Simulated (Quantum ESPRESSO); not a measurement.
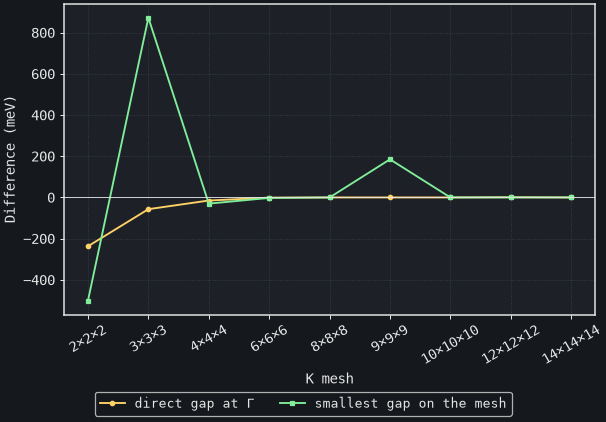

Gaps of zincblende AlN, space group F-43m, 2 atoms in the primitive cell (cubic a = 4.368 Å) as the k mesh is raised, all else fixed. The plot shows differences from the last run, and for the smallest gap from the finest mesh that holds both band edges. Method: PBEsol, PseudoDojo 0.4.1 SR PBEsol standard, no spin polarisation, no spin-orbit coupling, 1143 eV cutoff, Fermi-Dirac smearing of 0.1 eV (Quantum ESPRESSO 7.5).

**Which k mesh is enough for 10 meV?**

The direct gap at Γ starts −237 meV from the last run and stays within 10 meV of it from 6×6×6 on. The smallest gap needs the band edges (Γ and X) on the mesh. The meshes that have them give 2.687 eV (2×2×2), 3.158 eV (4×4×4), 3.186 eV (6×6×6), 3.188 eV (8×8×8), 3.188 eV (10×10×10), 3.188 eV (12×12×12) and 3.188 eV (14×14×14), the last being the best value; the others give 4.061 eV (3×3×3) and 3.373 eV (9×9×9).

| k mesh | direct gap at Γ (eV) | smallest gap on the mesh (eV) |
| --- | --- | --- |
| 2×2×2 | 3.881 | 2.687 |
| 3×3×3 | 4.061 | 4.061 |
| 4×4×4 | 4.103 | 3.158 |
| 6×6×6 | 4.117 | 3.186 |
| 8×8×8 | 4.118 | 3.188 |
| 9×9×9 | 4.118 | 3.373 |
| 10×10×10 | 4.118 | 3.188 |
| 12×12×12 | 4.119 | 3.188 |
| 14×14×14 | 4.118 | 3.188 |

LDA, GGA and most meta-GGA functionals understate gaps. The usual form of AlN is wurtzite.

Time and hardware: 9 timed runs behind this (PBEsol single point; inputs of 2 atoms) needed 1.3 to 29 s of wall time each (median 6.7 s), on one thread of Arm Neoverse V2. Launch command: `OMP_NUM_THREADS=1 pw.x -in pw.in > pw.out`. The hosts were shared, so the times are rough.
